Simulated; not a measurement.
A series of calculations on ReB$_{2}$

Part 1: Relaxation

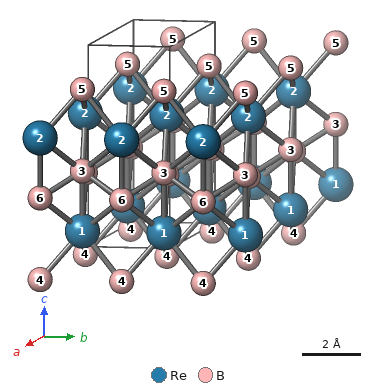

Solid ReB$_{2}$ (set up in P6_3/mmc), before the relaxation. A ball-and-stick model of the cell of the calculation, repeated 3 × 3 × 1 with one cell outlined, seen from a free direction.

Case: biaxial strain in the a-b plane of -2.0 %; c and atoms relaxed.

These are results of DFT r2SCAN, scalar-relativistic, plane waves, PAW, not measurements.

Input file:
```yaml
crystal:
  lattice:
    - [2.8438386658, 0.0, 0.0]
    - [-1.4219193329, 2.4628365289, 0.0]
    - [0.0, 0.0, 7.5538089483]
  atoms:
    - { symbol: Re, position: [0.3333333333, 0.6666666667, 0.25] }
    - { symbol: Re, position: [0.6666666667, 0.3333333333, 0.75] }
    - { symbol: B, position: [0.3333333333, 0.6666666667, 0.5476070049] }
    - { symbol: B, position: [0.6666666667, 0.3333333333, 0.0476070049] }
    - { symbol: B, position: [0.3333333333, 0.6666666667, 0.9523929951] }
    - { symbol: B, position: [0.6666666667, 0.3333333333, 0.4523929951] }
basis:
  ecutwfc: 500
kpoints:
  mp_grid: { grid: [12, 12, 6] }
hamiltonian:
  xc: r2scan
scf:
  occupations: { method: gaussian, width: 0.1 }
output:
  forces: true
  stress: true
  eigenvalues: true
relax:
  adjacent_minimum: "off"
  f_tol: 0.008
  max_steps: 40
  cell: { stress_tol: 0.015, fix: [a, b, gamma] }
```

Launched with:
```bash
dft run input.yaml --threads 1 --pin off --max-ram 2560MiB --backend cpu --events-out ev --progress --plain --runs-dir out
```

Q: Predict the outcome.

A: The atoms keep their places relative to the cell (all moves are under 0.005 Å). Cell: a = b unchanged at 2.844 Å, c 7.554 → 7.501 Å (−0.7 %). Volume −0.7 %. Near-neighbour distances that change, for instance: Re1–B3 2.248 → 2.230 Å, Re1–B4 2.243 → 2.238 Å. The space group stays P6_3/mmc (No. 194). After 3 accepted moves (4 points after the start) the energy has fallen by 1.6 meV per atom. Largest force component: 0.084 eV/Å at the start, 0.002 eV/Å at the end. Pressure: 8.40 GPa at the start and 11.69 GPa at the end. At 1 point the geometry stayed and the basis and grid were re-selected for the new cell (energy shift of less than 0.05 meV per atom at most each time). The run took 59 s on 1 thread of Intel(R) Xeon(R) Platinum 8259CL CPU @ 2.50GHz (Skylake/Cascade Lake) (shared host), peak memory 0.63 GiB.

Part 2: Relaxation

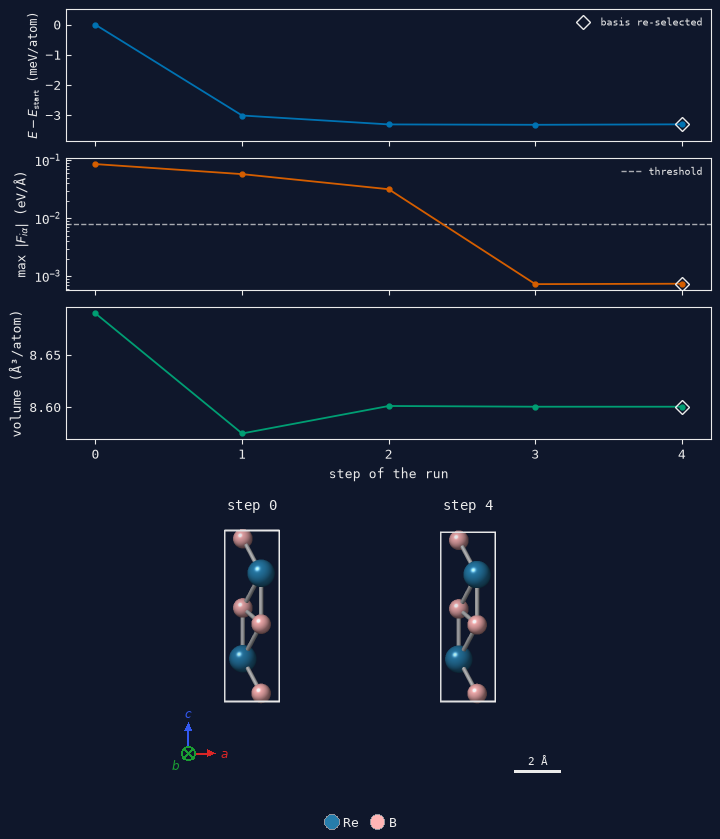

First and last geometry of a relaxation of a crystal of ReB2 (set up in P6_3/mmc), with the history of the run. A ball-and-stick model of the cell of the calculation, seen along the b axis.

Case: biaxial strain in the a-b plane of -3.0 %; c and atoms relaxed.

All numbers below come from DFT r2SCAN, scalar-relativistic, plane waves, PAW.

Input
```yaml
crystal:
  lattice:
    - [2.8148199039, 0.0, 0.0]
    - [-1.407409952, 2.4377055439, 0.0]
    - [0.0, 0.0, 7.5985943769]
  atoms:
    - { symbol: Re, position: [0.3333333333, 0.6666666667, 0.25] }
    - { symbol: Re, position: [0.6666666667, 0.3333333333, 0.75] }
    - { symbol: B, position: [0.3333333333, 0.6666666667, 0.5473176906] }
    - { symbol: B, position: [0.6666666667, 0.3333333333, 0.0473176906] }
    - { symbol: B, position: [0.3333333333, 0.6666666667, 0.9526823094] }
    - { symbol: B, position: [0.6666666667, 0.3333333333, 0.4526823094] }
basis:
  ecutwfc: 500
kpoints:
  mp_grid: { grid: [12, 12, 6] }
hamiltonian:
  xc: r2scan
scf:
  occupations: { method: gaussian, width: 0.1 }
output:
  forces: true
  stress: true
  eigenvalues: true
relax:
  adjacent_minimum: "off"
  f_tol: 0.008
  max_steps: 40
  cell: { stress_tol: 0.015, fix: [a, b, gamma] }
```

Run as
```bash
dft run input.yaml --threads 1 --pin off --max-ram 2560MiB --backend cpu --events-out ev --progress --plain --runs-dir out
```

### Did the run converge, and what did it change?

It converged. Over 3 accepted moves (4 points after the start) the energy falls by 3.3 meV per atom. Largest force component: 0.086 eV/Å at the start, 0.00074 eV/Å at the end. Pressure: 13.43 GPa at the start and 18.37 GPa at the end. At 1 point the geometry stayed and the basis and grid were re-selected for the new cell (energy shift of less than 0.05 meV per atom at most each time). The atoms keep their places relative to the cell (all moves are under 0.005 Å). Cell: a = b unchanged at 2.815 Å, c 7.599 → 7.520 Å (−1.0 %). Volume −1.0 %. Near-neighbour distances that change, for instance: Re1–B3 2.259 → 2.234 Å, Re1–B4 2.239 → 2.230 Å, B3–B6 1.777 → 1.772 Å. The space group stays P6_3/mmc (No. 194). The run took 58 s on 1 thread of Intel(R) Xeon(R) Platinum 8259CL CPU @ 2.50GHz (Skylake/Cascade Lake), on a shared host, peak memory 0.62 GiB.

Part 3: A change

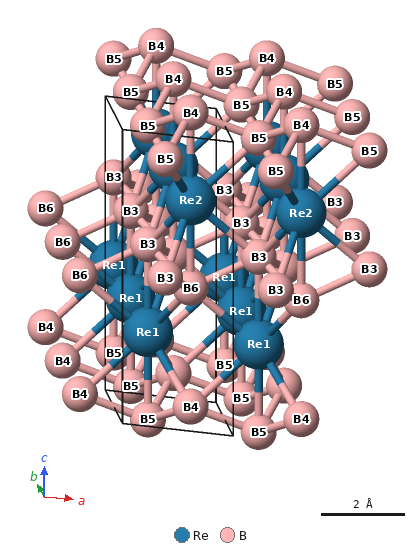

This is crystalline ReB2 (set up in P6_3/mmc). The picture is a ball-and-stick view of the cell of the calculation, repeated 2 × 3 × 1 with one cell outlined, seen from a free direction.

Method: DFT r2SCAN, scalar-relativistic, plane waves, PAW. (plane-wave cutoff 500 eV; k-point mesh 12 × 12 × 6; occupations gaussian; smearing width 0.1 eV; no spin polarisation)

The variant: Biaxial strain in the a–b plane, +3.0 %, is applied. The c axis and the atoms are relaxed.

> Predict the response.

Cell: a = b 2.902 → 2.989 Å (+3.0 %), c 7.464 → 7.412 Å (−0.7 %). Volume +5.3 %. The largest moves relative to the cell, 0.009 Å, are those of B3, B4, B5 and B6. B5 goes along −c. Re stays in place. Some distances before and after: B–B 1.822 → 1.873 Å, B–Re 2.254 → 2.279 Å, B–Re 2.224 → 2.217 Å. The space group stays P6_3/mmc (No. 194). Energy change: +37.3 meV per atom. The pressure goes from 0.0 to −13.7 GPa. The principal stresses (compression positive) are 0.0 GPa along c and −20.5 GPa across it.

The changed structure in the same view:

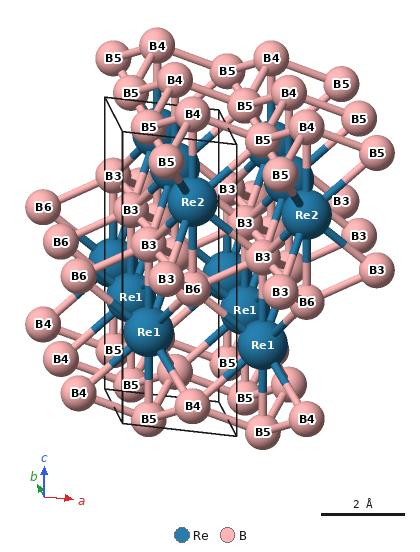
